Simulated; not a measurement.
Consider InP.

```yaml
crystal:
  lattice:
    - [5.45647, 0.00000, 0.00000]
    - [0.00000, 5.45647, 0.00000]
    - [0.00000, 0.00000, 5.45647]
  atoms:
    - { symbol: In, position: [0.00000, 0.00000, 0.00000] }
    - { symbol: In, position: [0.50000, 0.50000, 0.00000] }
    - { symbol: In, position: [0.50000, 0.00000, 0.50000] }
    - { symbol: In, position: [0.00000, 0.50000, 0.50000] }
    - { symbol: P, position: [0.50000, 0.00000, 0.00000] }
    - { symbol: P, position: [0.00000, 0.50000, 0.00000] }
    - { symbol: P, position: [0.00000, 0.00000, 0.50000] }
    - { symbol: P, position: [0.50000, 0.50000, 0.50000] }
```

Space group Fm-3m.

Computed with DFT PBEsol, scalar-relativistic, plane waves, PAW.

Question: What will maps of the valence pseudo-density and electron localisation function show?

Answer: In–P (2.73 Å): the density is about 0.31 e/Å³ at the midpoint; the ELF peaks at about 0.85 in the valence shell of P, 0.9 Å from its nucleus, and drops to about 0.20 between the two atoms.

Question: Does the calculation give a band gap?

Answer: It has no gap at the Fermi level at this level of theory.

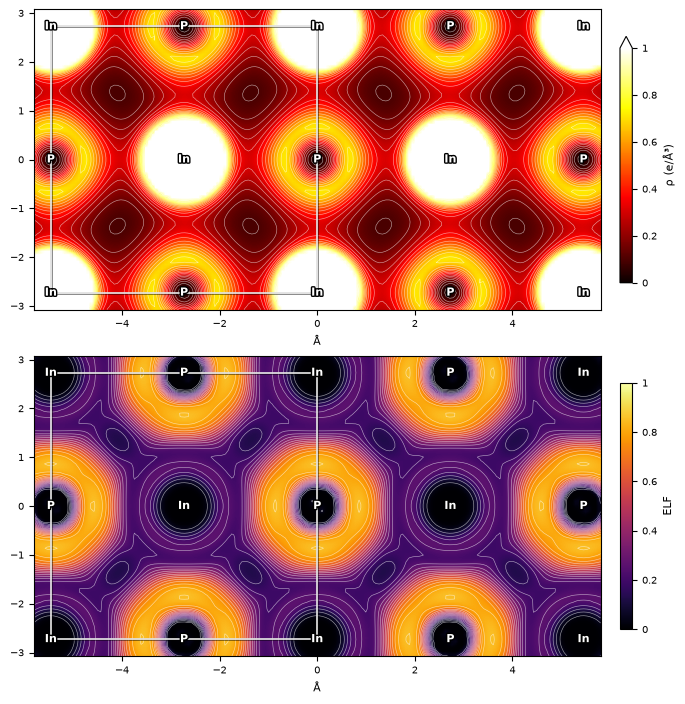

Computed valence pseudo-density and electron localisation function on the (010) plane of the conventional cell, in this order. 

A run of the PBEsol cell relaxation behind this (2 atoms in its input) took 15 s (wall time) on 2 threads of Arm Neoverse N1. Command: `dft run input.yaml --threads 2 --pin off --max-ram 6144MiB --backend cpu --events-out ev --progress --plain --runs-dir out`. The host was shared, so the time is rough. The program was a development build.
